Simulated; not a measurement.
# Two runs on TiO2

System: TiO2 (I4₁/amd, 12 atoms in the cell).
Method of run 1: DFT PBEsol, scalar-relativistic, plane waves, PAW, no spin polarisation.

The structure derives from an entry of the Crystallography Open Database. Text and figures count atoms from 1; the logs count them from 0 in places.

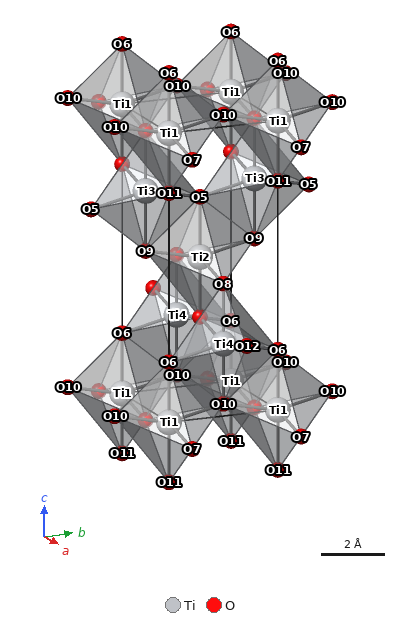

Fig. 1: The input geometry (polyhedral view of the cell of the calculation, seen slightly off an axis; polyhedra are completed across the faces of the cell; atoms are numbered from 1 in the order of the input). An atom can appear more than once, as a periodic image.

**Input file, run 1**
```yaml
crystal:
  lattice:
    - [-3.770669043, 0.0, 0.0]
    - [0.0, -3.770669043, 0.0]
    - [0.0, 0.0, 9.5463353711]
  atoms:
    - { symbol: Ti, position: [0.0, 0.0, 0.0] }
    - { symbol: Ti, position: [0.5, 0.5, 0.5] }
    - { symbol: Ti, position: [0.5, 0.0, 0.75] }
    - { symbol: Ti, position: [0.0, 0.5, 0.25] }
    - { symbol: O, position: [0.5, 0.5, 0.7076196664] }
    - { symbol: O, position: [1.0, 1.0, 0.2076196664] }
    - { symbol: O, position: [0.5, 0.0, 0.9576196664] }
    - { symbol: O, position: [1.0, 0.5, 0.4576196664] }
    - { symbol: O, position: [0.5, 0.0, 0.5423803336] }
    - { symbol: O, position: [0.0, 0.5, 0.0423803336] }
    - { symbol: O, position: [0.0, 0.0, 0.7923803336] }
    - { symbol: O, position: [0.5, 0.5, 0.2923803336] }
basis:
  ecutwfc: 420
kpoints:
  mp_grid: { grid: [7, 7, 3] }
hamiltonian:
  xc: pbesol
scf:
  occupations: { method: gaussian, width: 0.05 }
output:
  forces: true
  stress: true
  eigenvalues: true
  write_density: true
  write_potential: true
  elf: true
  volumetric_format: npy
```

Command:
```bash
dft run input.yaml --threads 2 --pin off --max-ram 5120MiB --backend cpu --events-out ev --progress --plain --runs-dir out
```

Hardware: 2 threads of Intel Xeon @ 2.60GHz (Ice Lake), 24 GiB of memory available, shared host.

**Output, shortened to warnings, some set-up lines, iterations and results (run 1)**
```
Basis set: ecut = 420 eV, 2663 PW (Γ), exchange–correlation on 54×54×128 points (8 copies of the dense FFT grid, shifted against one another)
Symmetry: 32 space group operations
k-points: 20 of 147
Initial density: superposition of atomic densities (neutral atoms: chi_scale 0, normalization atom), corrected by the library's trained network
[...]
SCF iter   1: F=—  HF=-14399.528207 eV  |F-HF|=—  |Δ(HF+E_count)|=         —  Δρ=1.60e-2  dr2=2.68e-1  ethr=1.77e-3  ⟨swp⟩=5.0  Hψ=4570  notcnv=0  defer=4
SCF iter   2: F=—  HF=-14399.476349 eV  |F-HF|=—  |Δ(HF+E_count)|=   5.19e-2  Δρ=6.66e-3  dr2=5.40e-2  ethr=2.79e-4  ⟨swp⟩=2.0  Hψ=2124  notcnv=0  defer=116
SCF iter   3: F=—  HF=-14399.466689 eV  |F-HF|=—  |Δ(HF+E_count)|=   9.66e-3  Δρ=2.41e-3  dr2=6.04e-3  ethr=5.63e-5  ⟨swp⟩=2.0  Hψ=1689  notcnv=0  defer=116
SCF iter   4: F=—  HF=-14399.465934 eV  |F-HF|=—  |Δ(HF+E_count)|=   7.55e-4  Δρ=6.60e-4  dr2=5.45e-4  ethr=6.29e-6  ⟨swp⟩=2.7  Hψ=1986  notcnv=0  defer=116
SCF iter   5: F=—  HF=-14399.466124 eV  |F-HF|=—  |Δ(HF+E_count)|=   1.90e-4  Δρ=1.15e-4  dr2=2.91e-5  ethr=5.68e-7  ⟨swp⟩=2.1  Hψ=1497  notcnv=0  defer=116
SCF iter   6: F=—  HF=-14399.466653 eV  |F-HF|=—  |Δ(HF+E_count)|=   5.29e-4  Δρ=4.09e-5  dr2=1.77e-6  ethr=3.04e-8  ⟨swp⟩=2.0  Hψ=1833  notcnv=0  defer=116
SCF iter   7: F=—  HF=-14399.466654 eV  |F-HF|=—  |Δ(HF+E_count)|=   1.45e-6  Δρ=7.60e-6  dr2=1.16e-7  ethr=1.84e-9  ⟨swp⟩=2.3  Hψ=1989  notcnv=0  defer=116
SCF iter   8: F=-14399.466655 eV  HF=-14399.466654 eV  |F-HF|=3.54e-9  |Δ(HF+E_count)|=   8.12e-8  Δρ=2.31e-6  dr2=8.15e-9  ethr=1.04e-10  ⟨swp⟩=12.8  Hψ=7562  notcnv=0
SCF 1 converged in 8 iterations: F = -14399.466655 eV  dr2 = 8.15e-9
SCF converged after 8 iterations
Free energy (F): -14399.466655 eV
Harris-Foulkes:  -14399.466654 eV  (|F-HF|=3.54e-9)
Internal energy: -14399.466655 eV  (E = F + TS)
E sigma→0 (E₀):  -14399.466655 eV
Fermi energy:    8.317474 eV
--- Per-component energies (eV) ---
  E_band       = -911.033806
  E_kinetic    = 2490.225272
  E_local      = -7121.450930  (includes V_loc(G=0)·N_el)
  E_nonlocal   = 400.648731
  E_hartree    = 2754.839895
  E_xc         = -973.957289
  E_vxc        = -1239.707086  (∫ρ·V_xc dr)
  E_paw        = -5298.032364  (= ΣΔE_a)
  E_vpaw       = -950.454217  (= ΣTr[D̂ρ^β])
  E_aug_tail   = 0.019874  (compensation charges beyond the density's cutoff)
  E_ewald      = -6652.599685
  E_core_change = 0.839841  (= ΣΔE_core)
  E_smearing   = -0.000000  (= −TS)
  E_closure    = -0.000000  (closes the sum)
  Σ components = -14399.466655   (vs F -14399.466655, Δ=0.00e0)
--- Forces (eV/Å), atoms counted from 1 ---
  atom   1  Ti     0.00000000    -0.00000000     0.00000000
  atom   2  Ti     0.00000000    -0.00000000    -0.00000000
  atom   3  Ti    -0.00000000     0.00000000     0.00000000
  atom   4  Ti    -0.00000000     0.00000000    -0.00000000
  atom   5  O     -0.00000000     0.00000000    -0.00285471
  atom   6  O     -0.00000000     0.00000000    -0.00285471
  atom   7  O     -0.00000000    -0.00000000    -0.00285471
  atom   8  O     -0.00000000    -0.00000000    -0.00285471
  atom   9  O     -0.00000000    -0.00000000     0.00285471
  atom  10  O     -0.00000000    -0.00000000     0.00285471
  atom  11  O      0.00000000     0.00000000     0.00285471
  atom  12  O      0.00000000     0.00000000     0.00285471
  max |Σ_I F_I| component: 4.16e-16 eV/Å
--- Stress (GPa, compression-positive) ---
       -0.039321       0.000000       0.000000
        0.000000      -0.039321       0.000000
        0.000000       0.000000       0.014319
  P = ⅓ Tr σ = -0.0214 GPa (-0.214 kbar)
```

For run 2 the input was changed thus:
```diff
+  max_iter: 80
-  write_density: true
-  write_potential: true
-  elf: true
-  volumetric_format: npy
+magnetization:
+  spin_polarized: true
+  initial_magnetization: 7
```

How does run 2 compare with run 1?

The energy is the same within 0.01 meV per atom. With spin allowed, the absolute moment of the cell comes to 0.00 μB. The SCF takes 12 iterations against 8. On the same kind of shared host run 2 took about 2.4 times as long. The two runs start from different initial densities, which also moves the count.

**Output, shortened to warnings, some set-up lines, iterations and results (run 2)**
```
WARN: the starting moments were not kept: the SCF closed with an absolute magnetisation of 1.8e-6 μB, where they sum to 7 μB in size (12 sites). That is at most 0.1 of that sum. Measured as dr2_m measures the in/out step, that magnetisation stands 2.9e-13 eV from none, at or under the dr2_threshold of 1.0e-7 eV: it is no larger than a step whose dr2_m would equal this threshold. The system may …
Basis set: ecut = 420 eV, 2663 PW (Γ), exchange–correlation on 54×54×128 points (8 copies of the dense FFT grid, shifted against one another)
Symmetry: 32 space group operations
k-points: 20 of 147
Initial density: superposition of atomic densities (chi_scale 0.1, normalization cell, long waves kept (reshape's long-wave potential 0.00 eV rms))
[...]
SCF iter   1: F=—  HF=-14371.096614 eV  |F-HF|=—  |Δ(HF+E_count)|=         —  Δρ=5.55e-2 (↑5.55e-2 ↓4.55e-2)  dr2=1.35e1  dr2_m=6.27e-1  M=7.000 μB ∫|m|=7.000 μB  β_m=0.30  …
SCF iter   2: F=—  HF=-14386.149478 eV  |F-HF|=—  |Δ(HF+E_count)|=         —  Δρ=6.03e-2 (↑4.51e-2 ↓6.03e-2)  dr2=3.01e0  dr2_m=2.99e0  M=0.000 μB ∫|m|=0.473 μB  β_m=0.30  …
SCF iter   3: F=—  HF=-14392.512046 eV  |F-HF|=—  |Δ(HF+E_count)|=    6.36e0  Δρ=4.32e-2 (↑3.35e-2 ↓4.32e-2)  dr2=1.86e0  dr2_m=1.52e0  M=0.000 μB ∫|m|=0.383 μB  β_m=0.65  …
SCF iter   4: F=—  HF=-14399.396381 eV  |F-HF|=—  |Δ(HF+E_count)|=    6.88e0  Δρ=7.38e-3 (↑7.38e-3 ↓6.32e-3)  dr2=1.12e-1  dr2_m=2.95e-3  M=0.000 μB ∫|m|=0.068 μB  β_m=0.75  …
SCF iter   5: F=—  HF=-14399.454628 eV  |F-HF|=—  |Δ(HF+E_count)|=   5.82e-2  Δρ=2.01e-3 (↑1.81e-3 ↓2.01e-3)  dr2=2.23e-2  dr2_m=3.21e-4  M=0.000 μB ∫|m|=0.027 μB  β_m=0.82  …
SCF iter   6: F=—  HF=-14399.462398 eV  |F-HF|=—  |Δ(HF+E_count)|=   7.77e-3  Δρ=8.80e-4 (↑8.78e-4 ↓8.80e-4)  dr2=4.67e-3  dr2_m=2.52e-5  M=0.000 μB ∫|m|=0.002 μB  β_m=0.91  …
SCF iter   7: F=—  HF=-14399.467468 eV  |F-HF|=—  |Δ(HF+E_count)|=   5.07e-3  Δρ=3.04e-4 (↑3.04e-4 ↓2.57e-4)  dr2=7.66e-4  dr2_m=1.64e-6  M=0.000 μB ∫|m|=0.001 μB  β_m=0.96  …
SCF iter   8: F=—  HF=-14399.467709 eV  |F-HF|=—  |Δ(HF+E_count)|=   2.41e-4  Δρ=1.75e-4 (↑1.62e-4 ↓1.75e-4)  dr2=1.42e-4  dr2_m=2.47e-7  M=0.000 μB ∫|m|=0.000 μB  β_m=0.98  …
SCF iter   9: F=—  HF=-14399.467766 eV  |F-HF|=—  |Δ(HF+E_count)|=   5.66e-5  Δρ=4.34e-5 (↑4.34e-5 ↓2.89e-5)  dr2=6.40e-6  dr2_m=8.81e-8  M=0.000 μB ∫|m|=0.000 μB  β_m=0.99  …
SCF iter  10: F=—  HF=-14399.466654 eV  |F-HF|=—  |Δ(HF+E_count)|=   1.11e-3  Δρ=9.42e-6 (↑9.42e-6 ↓9.02e-6)  dr2=1.68e-7  dr2_m=4.67e-9  M=0.000 μB ∫|m|=0.000 μB  β_m=0.99  …
SCF iter  11: F=—  HF=-14399.466654 eV  |F-HF|=—  |Δ(HF+E_count)|=   1.42e-7  Δρ=1.23e-6 (↑1.23e-6 ↓1.14e-6)  dr2=6.82e-9  dr2_m=5.31e-11  M=0.000 μB ∫|m|=0.000 μB  β_m=1.00  …
SCF iter  12: F=-14399.466655 eV  HF=-14399.466655 eV  |F-HF|=2.22e-10  |Δ(HF+E_count)|=   1.16e-8  Δρ=6.72e-7 (↑6.67e-7 ↓6.72e-7)  dr2=1.98e-9  dr2_m=2.27e-12  M=0.000 μB …
SCF 1 converged in 12 iterations: F = -14399.466655 eV  dr2 = 1.98e-9
WARN: the starting moments were not kept: the SCF closed with an absolute magnetisation of 1.8e-6 μB, where they sum to 7 μB in size (12 sites). That is at most 0.1 of that sum. Measured as dr2_m measures the in/out step, that magnetisation stands 2.9e-13 eV from none, at or under the dr2_threshold …
SCF converged after 12 iterations
Magnetization: 0.0000 μB (48.0000 up, 48.0000 down)
Absolute magnetization: 0.0000 μB (∫|ρ↑−ρ↓|, with the PAW one-centre terms)
Spin contamination: 0.0000 ħ² per cell (⟨S²⟩ above its minimum at these occupations)
Per-site moments (μB) at R_I (Å): [(-6.383312290287469e-8, 0.7954053332776042), (-6.383312288551031e-8, 0.7954053332776042), (-6.383312290610912e-8, 0.7954053332776042), (-6.38331227509831e-8, 0.7954053332776042), (1.0572320659193507e-7, 0.7954053332776042), (1.05723206446518e-7, …
Free energy (F): -14399.466655 eV
Harris-Foulkes:  -14399.466655 eV  (|F-HF|=2.22e-10)
Internal energy: -14399.466655 eV  (E = F + TS)
[...]
```

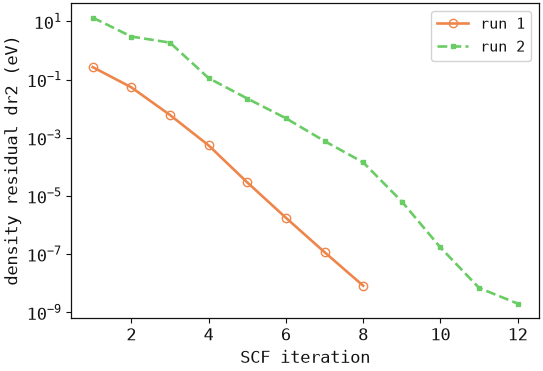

Fig. 2: Convergence of the two runs: density residual dr2 against the SCF iteration. Run 1 takes 8 iterations in all, and run 2 takes 12.

**The two runs side by side**

| quantity | run 1 | run 2 |
| --- | --- | --- |
| outcome | converged | converged |
| free energy per atom (eV) | −1199.9556 | −1199.9556 |
| gap on the mesh (eV) | 2.10 | 2.10 |
| pressure (GPa) | −0.02 | −0.02 |
| largest force (eV/Å) | 0.003 | 0.003 |
| SCF iterations | 8 | 12 |
| irreducible k-points | 20 | 20 |
| plane waves at Γ | 2663 | 2663 |
| net moment of the cell (μB) | – | 0.00 |
| absolute moment of the cell (μB) | – | 0.00 |
| wall time (shared host) | 5.3 s | 13 s |

For run 2: A setting was made wrong on purpose: a spin that needn't suit the system (`magnetization`). It hardly changed the energy here: the run converged to that of the sound run within 1 meV per atom. Warnings: starting moments were lost or changed.
